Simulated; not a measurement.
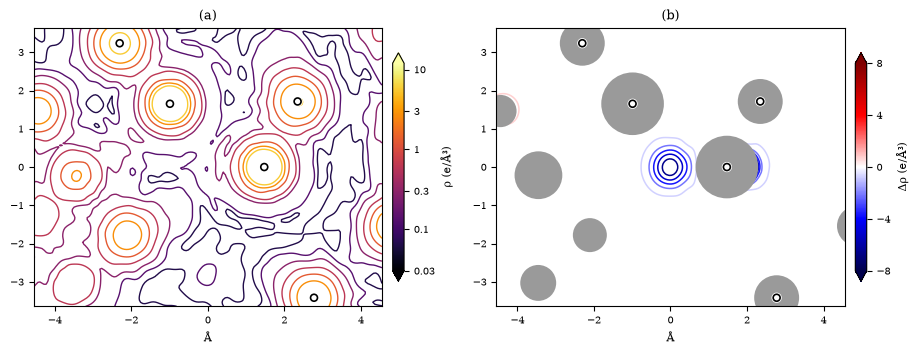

A point defect in Ga2O3, in a 40-site supercell (relaxed): (a) valence pseudo-density and (b) its difference from the perfect crystal, on a plane through the defect site (centre) and two of its neighbours; periodic copies of the defect may show near the edges. Circles mark nuclei; grey discs cover the cores in (b).

Host space group C2/m; k mesh 2×2×1, Gaussian smearing of 0.05 eV; spin-polarised. Periodic copies of the defect are only 6.1 Å apart, so its states may overlap. The defect started at one place with small seeded moments; other sites and spin states weren't tried.

These are results of an electronic-structure code, DFT PBE, scalar-relativistic, plane waves, PAW, not measurements.

### Which defect is it: a gallium vacancy, interstitial Li or an oxygen vacancy?

An oxygen vacancy: the site holds no atom, and the density that its bonds or shells gave is missing. Counted by group (filled d shells left out), the cell holds 6 valence electrons fewer than the perfect one, and no moment.

Cost: 3 timed runs behind this (inputs of 39 to 40 atoms) took 4.1 s to 1.9 min of wall time each, on 4 threads of Intel Xeon Platinum 8488C (Sapphire Rapids). The hosts were shared, and the program was a development build.
